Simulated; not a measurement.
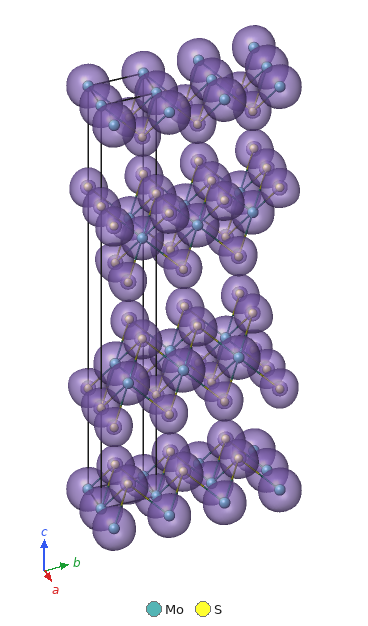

MoS2. Isosurface of the valence electron density at 0.8 e/Å³ (purple), seen slightly off an axis. Sticks mark near contacts.

Space group R-3m; not relaxed (largest force 1.8 eV/Å); computed pressure about 15 GPa in this cell.

All numbers below come from Kohn-Sham DFT of a periodic cell, PBE, built-in PAW.

Which contacts does the surface bridge?

Answer. At this value the density breaks into separate islands; it holds about 55 % of the electrons treated as valence (semicore included). It bridges none of the near contacts. It is pinched off along the shortest Mo–S (2.35 Å) contacts. On the grid the lowest density along these lines, outside the cores, is 0.63 e/Å³ (Mo–S, 2.35 Å).

Does the calculation make it a metal, or give it a gap?

Answer. It has no gap at the Fermi level in this calculation; for some compounds with open d or f shells that is a failure of the functional, or of the magnetic order tried, and not a property.

Cost: the PBE single point behind this (3 atoms in its input) took 3.6 s (wall time) on 2 threads of Arm Neoverse V2, with a peak memory of 0.38 GiB. The host was shared, and the program was a development build.
